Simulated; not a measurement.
The calculation's input:

```
crystal:
  lattice:
    - [4.5990166904, 0.0, 0.0]
    - [-2.2995083452, 3.9828652863, 0.0]
    - [0.0, 0.0, 27.1761475052]
  atoms:
    - { symbol: Cd, position: [0.6666666667, 0.3333333333, 0.2759773069] }
    - { symbol: Te, position: [0.0, 0.0, 0.3098947343] }
    - { symbol: Hg, position: [0.0, 0.0, 0.4136925423] }
    - { symbol: Te, position: [0.3333333333, 0.6666666667, 0.4482288935] }
    - { symbol: Cd, position: [0.3333333333, 0.6666666667, 0.5517711065] }
    - { symbol: Te, position: [0.6666666667, 0.3333333333, 0.5856885339] }
    - { symbol: Hg, position: [0.6666666667, 0.3333333333, 0.6894863419] }
    - { symbol: Te, position: [0.0, 0.0, 0.7240226931] }
basis:
  ecutwfc: 420
kpoints:
  mp_grid: { grid: [9, 9, 1] }
hamiltonian:
  xc: pbesol
scf:
  occupations: { method: gaussian, width: 0.1 }
output:
  forces: true
  eigenvalues: true
  write_density: true
  write_potential: true
  elf: true
  volumetric_format: npy
efield:
  axis: 3
  dipole_correction: true
  ramp_width: 0.04
```

Command:

```sh
dft run input.yaml --threads 4 --pin off --max-ram 9216MiB --backend cpu --events-out ev --progress --plain --runs-dir out
```

Not relaxed (largest force component 0.7 eV/Å).

The calculation used DFT PBEsol, scalar-relativistic, plane waves, PAW.

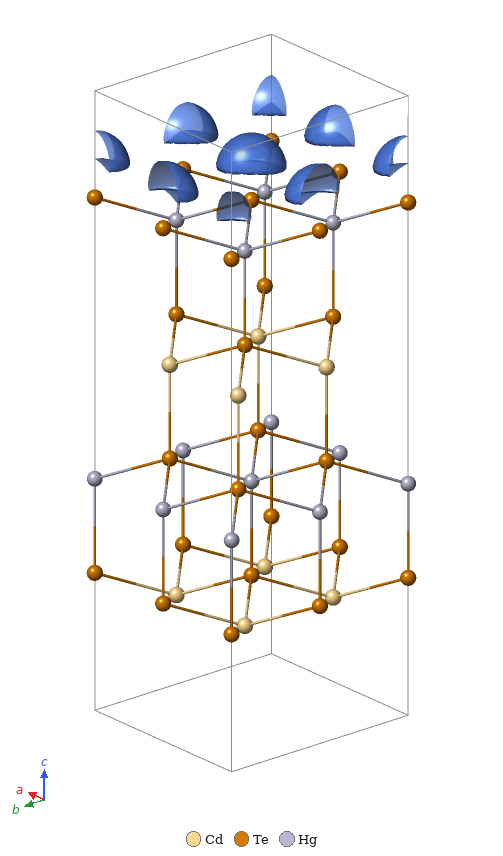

CdHgTe2 (slab). Isosurface of the electron localisation function at 0.75 (blue), seen at an oblique angle. Core shells and regions of very low density are left out. Sticks mark near contacts.

Q: What do the ELF domains correspond to?

A: The ELF exceeds this value in one lobe on Te, pointing away from the bonds (lone pairs), counted in one cell of 8 atoms. Counts are for one cell; the picture repeats the cell along the surface.

Values along the shortest contacts:
Cd–Te (2.81 Å): the ELF is about 0.50 at the midpoint. Hg–Te (2.82 Å): the ELF is about 0.40 at the midpoint and 0.25 at its lowest between the atoms; no shared electron pair shows on this line.

A run of the PBEsol single point behind this (8 atoms in its input) needed 17 s on 4 threads of Arm Neoverse V2, with a peak memory of 1.4 GiB. The host was shared with other jobs. The program was a development build.
